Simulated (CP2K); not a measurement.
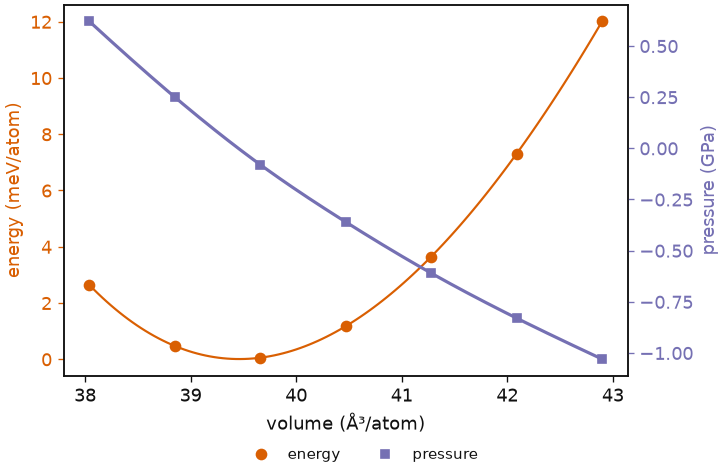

Energy and pressure against volume for CsBr, space group Pm-3m (No. 221).

A third-order Birch–Murnaghan fit gives V0 = 39.46 Å³/atom, B0 = 15.3 GPa and B′ = 5.3. The energy is 2.64 meV/atom at volume 38.04 Å³/atom and 12.01 meV/atom at 42.90 Å³/atom; the lowest computed point is at volume 39.66 Å³/atom (0.05 meV/atom). The pressure falls from 0.62 GPa at volume 38.04 Å³/atom to −1.03 GPa at 42.90 Å³/atom, and changes sign near 39.46 Å³/atom.

Computed with CP2K 2026.2: DFT in Gaussian orbitals with a plane-wave density, no spin polarisation; energies at scaled volumes of the given cell, shape and fractions fixed, counted from the fit's minimum, third-order Birch-Murnaghan fit. Level: PBEsol.

k mesh 6×6×6; occupations Fermi–Dirac; smearing width 0.0259 eV; potentials GTH PBE with UZH TZVP basis; density cutoff 6123 eV; program settings ngrids 5, basis sets Cs TZVP-MOLOPT-PBE-GTH-q9, basis sets Br TZVP-MOLOPT-PBE-GTH-q7, cutoff ry 450 Ry, rel cutoff ry 60 Ry.

Cell as given: a = 4.326 Å, b = 4.326 Å, c = 4.326 Å, α = 90.00°, β = 90.00°, γ = 90.00°; 2 atoms.

The PBEsol equation of state behind this (2 atoms in its input) needed 2.4 min (wall time) on one thread of Intel Xeon Platinum 8259CL (Skylake/Cascade Lake). The host was shared with other jobs.
